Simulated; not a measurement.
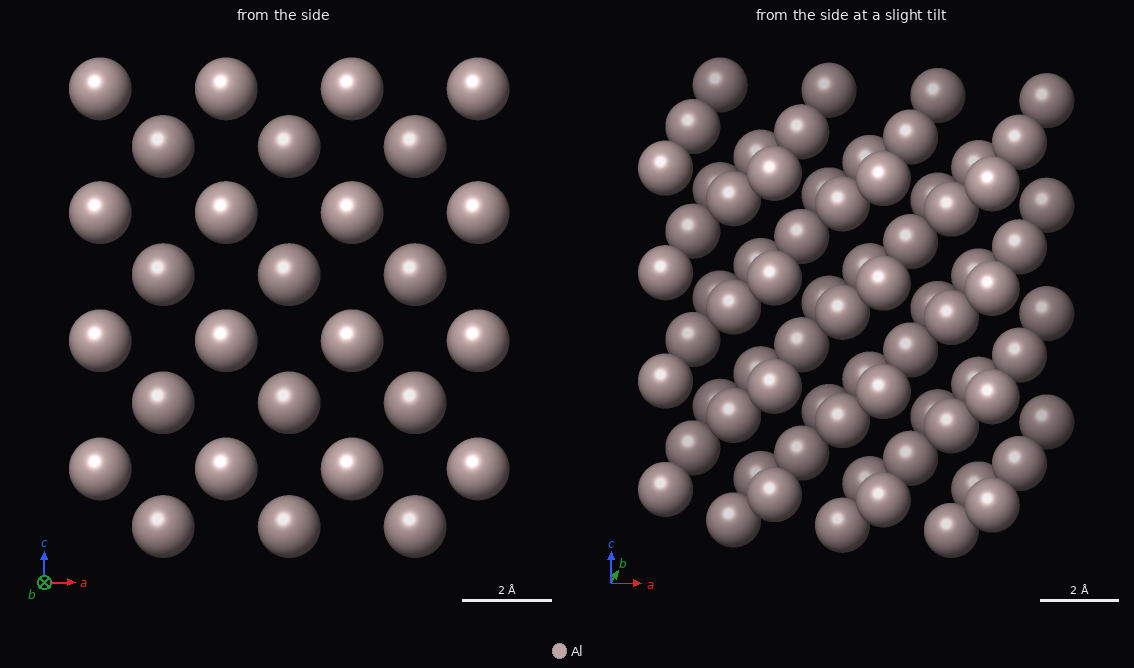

A spheres-only picture of a periodic slab, seen from the side and from the side at a slight tilt. The surface normal points up in side views; the vacuum is left out. 3×2 cells are drawn in the plane, with atoms at the edges repeated.

The cell holds 8 Al. The slab was cut from bulk Al (Fm-3m).

> How thick is it?

About 10 Å from the lowest to the highest atom.

> Give the sequence of planes from the top.

Eight planes: Al / Al / Al / Al / Al / Al / Al / Al.

> Which lattice plane is parallel to the surface?

(1 1 0).

Theory: DFT PBE, scalar-relativistic, plane waves, PAW. Numerical settings: an energy cutoff of 420 eV, a 12×9×1 k-point grid, Gaussian smearing of 0.1 eV, no spin polarisation.

> Give the work function of each face.

4.15 eV on both faces.

Provenance: a structure as deposited in the Crystallography Open Database, from which, or from its relaxed cell, a slab was cut. The atoms were relaxed in a fixed cell with the program, DFT PBE, scalar-relativistic, plane waves, PAW.

The PBE relaxation behind this (8 atoms in its input) took 87 s of wall time on one thread of Intel Xeon Platinum 8259CL (Skylake/Cascade Lake), with a peak memory of 0.57 GiB. The host was shared, and the program was a development build.
